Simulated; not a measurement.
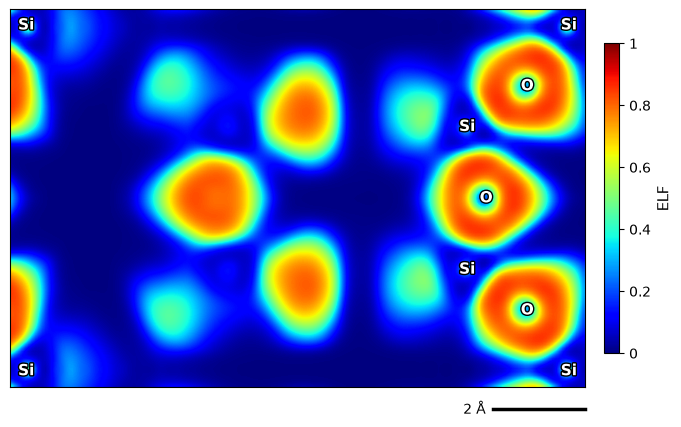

Figure. SiO$_{2}$. Electron localisation function on the (010) plane of the calculation cell.

Space group Cmmm; a cell that goes back to a database of computed crystals (as listed there, or changed since), not necessarily the ambient phase; not relaxed (largest force 0.3 eV/Å); computed pressure about 3 GPa in this cell.

Computed with an electronic-structure code, DFT, PBE, plane-wave PAW, default files, scalar-relativistic.

SiO$_{2}$, 54 atoms, a = 11.82 Å, b = 11.82 Å, c = 7.53 Å, α = 90.00°, β = 90.00°, γ = 105.52°.

Question: Describe what can be read from this map.

Answer: The section cuts through Si and O sites.
Atoms just off the plane (Si, 0.3 Å away and O, 0.6 Å away) can leave unmarked features too.
Si–O (1.61 Å): the ELF peaks at about 0.85 between the atoms (a polar covalent bond).
The ELF also peaks beside O, away from the bonds: lone-pair regions.

Question: Does the calculation make it a metal, or give it a gap?

Answer: It is gapped, with a Kohn–Sham gap of 5.7 eV on the k-point mesh (the band edges may lie off the mesh, which would make the gap smaller).

The run behind this (54 atoms in its input) took 2.6 min of wall time on one thread of Intel Xeon Platinum 8488C (Sapphire Rapids). Command: `dft run input.yaml --threads 1 --pin off --max-ram 3072MiB --backend cpu --events-out ev --progress --plain --runs-dir out`. The host was shared, so the time is rough. The program was a development build.
